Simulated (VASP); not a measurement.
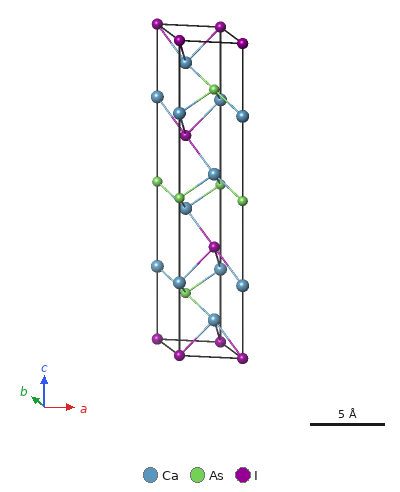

The structure (ball-and-stick view of the cell 3 times as large as that of the calculation, set on its symmetry axes, seen slightly off an axis). An atom can appear more than once, as a periodic image. Near neighbours in the periodic cell (some may lie outside the picture): Ca has 3 As at 2.91 Å and 3 I at 3.41 Å; As has 6 Ca at 2.91 Å; I has 6 Ca at 3.41 Å.

**Ca2AsI: a changed input and its effect**

System: Ca2AsI (R-3m, 4 atoms in the cell).
Method of run A: DFT, PBE, plane waves, PAW (VASP 6.6.1).

The structure derives from an entry of the Crystallography Open Database. The geometry comes from this level: r2SCAN (a point of a series of strains). 

INCAR, run A:
```
ENCUT = 520.000000
SIGMA = 0.020000
EDIFF = 1.00e-07
GGA = PE
PREC = Accurate
IBRION = -1
ISIF = 2
ISMEAR = -1
NBANDS = 24
NELM = 120
NSW = 0
LASPH = .TRUE.
LCHARG = .TRUE.
LELF = .TRUE.
LWAVE = .FALSE.
LREAL = .FALSE.
```

KPOINTS, run A:
```
KPOINTS created by Atomic Simulation Environment
0
Gamma
8 8 8
0 0 0
```

KPOINTS_OPT, run A:
```
special points
9
Reciprocal
0.0000000000 0.0000000000 0.0000000000 1
0.5000000000 0.5000000000 0.5000000000 1
0.8141387755 0.1858612245 0.5000000000 1
0.5000000000 -0.1858612245 0.1858612245 1
0.5000000000 0.0000000000 0.0000000000 1
0.3429306123 -0.3429306123 0.0000000000 1
0.6570693877 0.0000000000 0.3429306123 1
0.5000000000 0.0000000000 0.5000000000 1
0.0000000000 0.5000000000 0.5000000000 1
```

POSCAR, run A:
```
Ca As I
 1.0000000000000000
     2.1916970907420152    1.2653769053054578    7.4573618717511376
    -2.1916970907420152    1.2653769053054578    7.4573618717511376
     0.0000000000000000   -2.5307538106606100    7.4573618717427053
 Ca  As  I
   2   1   1
Cartesian
 -0.0000000000000000 -0.0000000000114864  5.1711056868249967
 -0.0000000000000000 -0.0000000000382078 17.2009799284199794
  0.0000000000000000 -0.0000000000248472 11.1860428076224885
  0.0000000000000000  0.0000000000000000  0.0000000000000000
```

Command:
```bash
mpirun -np 1 vasp_std
```

Hardware: 1 CPU thread, shared host.

OSZICAR and lines of OUTCAR (run A):
```
N       E                     dE             d eps       ncg     rms          rms(c)
DAV:   1     0.248321890864E+03    0.24832E+03   -0.14473E+04  3136   0.118E+03
DAV:   2     0.386611341977E+00   -0.24794E+03   -0.23887E+03  3560   0.322E+02
DAV:   3    -0.156946419622E+02   -0.16081E+02   -0.15904E+02  5248   0.666E+01
DAV:   4    -0.168011167748E+02   -0.11065E+01   -0.11032E+01  5152   0.149E+01
DAV:   5    -0.168378060767E+02   -0.36689E-01   -0.36687E-01  4464   0.203E+00    0.602E+00
DAV:   6    -0.159377554286E+02    0.90005E+00   -0.13807E+00  3944   0.561E+00    0.343E+00
DAV:   7    -0.157056771688E+02    0.23208E+00   -0.13149E+00  3976   0.504E+00    0.124E+00
[...]
       N       E                     dE             ncg
DAV:   1     0.263571547793E+04   -0.81317E+04      440
DAV:   2     0.450533281922E+03   -0.21852E+04      488
DAV:   3     0.305647470983E+03   -0.14489E+03      744
DAV:   4     0.296549672742E+03   -0.90978E+01      680
DAV:   5     0.296224039554E+03   -0.32563E+00      616
DAV:   6     0.296216363678E+03   -0.76759E-02      632
DAV:   7     0.296216262174E+03   -0.10150E-03      640
DAV:   8     0.296216258802E+03   -0.33722E-05      696
DAV:   9     0.296216258750E+03   -0.51997E-07      440
[... from OUTCAR:]
   NELECT =      32.0000    total number of electrons
 E-fermi :   3.5994
  free  energy   TOTEN  =       -15.6921530630 eV
  energy  without entropy=      -15.6921530629  energy(sigma->0) =      -15.69215306
```

The input of run B differs as follows (lines with − go, lines with + come):
```diff
-LCHARG = .TRUE.
-LELF = .TRUE.
+LCHARG = .FALSE.
-     2.1916970907420152    1.2653769053054578    7.4573618717511376
-    -2.1916970907420152    1.2653769053054578    7.4573618717511376
-     0.0000000000000000   -2.5307538106606100    7.4573618717427053
+     2.1916970907308029    1.2653769052988821    7.6773540470027468
+    -2.1916970907308029    1.2653769052988821    7.6773540470027468
+     0.0000000000000000   -2.5307538106477652    7.6773540469945054
- -0.0000000000000000 -0.0000000000114864  5.1711056868249967
- -0.0000000000000000 -0.0000000000382078 17.2009799284199794
-  0.0000000000000000 -0.0000000000248472 11.1860428076224885
-  0.0000000000000000  0.0000000000000000  0.0000000000000000
+  0.0000000000000000 -0.0000000000115149  5.3041066423524619
+  0.0000000000000001 -0.0000000000384864 17.7279554986475389
+ -0.0000000000000001 -0.0000000000250005 11.5160310704999986
+ -0.0000000000000000 -0.0000000000000000  0.0000000000000000
```

What does this change do to the results?

With the same functional and potentials, run B lies 1.1 meV per atom higher. The gap on the mesh goes from 1.54 to 1.58 eV. The pressure goes from 0.56 to −0.23 GPa. The volume per atom goes from 31.02 to 31.94 Å³. The SCF takes 17 iterations against 16.

OSZICAR and lines of OUTCAR (run B):
```
N       E                     dE             d eps       ncg     rms          rms(c)
DAV:   1     0.251563316474E+03    0.25156E+03   -0.14402E+04  3128   0.118E+03
DAV:   2     0.103530233375E+01   -0.25053E+03   -0.23953E+03  3592   0.322E+02
DAV:   3    -0.156282332762E+02   -0.16664E+02   -0.16500E+02  5240   0.677E+01
DAV:   4    -0.167573849212E+02   -0.11292E+01   -0.11255E+01  5224   0.151E+01
DAV:   5    -0.167927271514E+02   -0.35342E-01   -0.35341E-01  4480   0.203E+00    0.601E+00
DAV:   6    -0.159253988392E+02    0.86733E+00   -0.13737E+00  3976   0.540E+00    0.338E+00
DAV:   7    -0.157024644407E+02    0.22293E+00   -0.11909E+00  4016   0.489E+00    0.123E+00
[...]
       N       E                     dE             ncg
DAV:   1     0.309550286123E+04   -0.79148E+04      432
DAV:   2     0.915561816550E+03   -0.21799E+04      480
DAV:   3     0.768220045773E+03   -0.14734E+03      728
DAV:   4     0.757595757435E+03   -0.10624E+02      696
DAV:   5     0.757246524506E+03   -0.34923E+00      632
DAV:   6     0.757241486644E+03   -0.50379E-02      616
DAV:   7     0.757241397665E+03   -0.88979E-04      712
DAV:   8     0.757241395570E+03   -0.20951E-05      640
DAV:   9     0.757241395526E+03   -0.43957E-07      456
[... from OUTCAR:]
   NELECT =      32.0000    total number of electrons
 E-fermi :   3.5138
  free  energy   TOTEN  =       -15.6878652407 eV
  energy  without entropy=      -15.6878652407  energy(sigma->0) =      -15.68786524
```

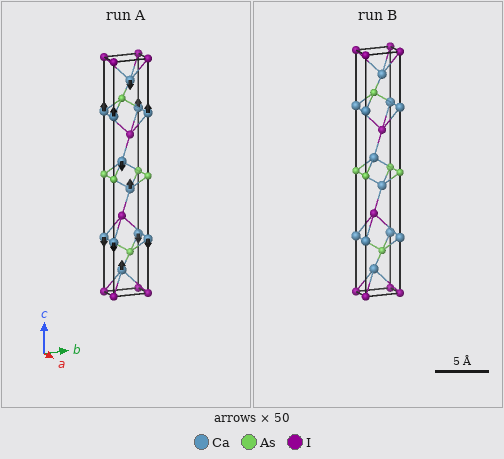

The two input geometries at one scale (ball-and-stick view of the cell 3 times as large as that of the calculation, set on its symmetry axes, seen slightly off an axis). The black arrows on the first give the shifts of the atoms relative to the cell, magnified 50 times. The largest moves relative to the cell, 0.020 Å, are those of Ca atoms. As and I stay in place. The volume changes by +2.9 %, with a = b stay at 4.383 Å, c 22.372 → 23.032 Å (+3.0 %). Among the contacts that change: Ca–I 3.411 → 3.469 Å, As–Ca 2.913 → 2.924 Å.

The two runs side by side:

| quantity | run A | run B |
| --- | --- | --- |
| outcome | converged | converged |
| free energy per atom (eV) | −3.9230 | −3.9220 |
| gap on the mesh (eV) | 1.54 | 1.58 |
| pressure (GPa) | 0.56 | −0.23 |
| volume per atom (Å³) | 31.02 | 31.94 |
| largest force (eV/Å) | 0.039 | 0.042 |
| SCF iterations | 16 | 17 |
| irreducible k-points | 65 | 65 |

Of two timed runs behind this (PBE single point; inputs of 4 atoms), the shorter needed 8.5 min of wall time and the longer 9.9 min, on one MPI rank of Intel Xeon Platinum 8488C. The machines were shared with other jobs.
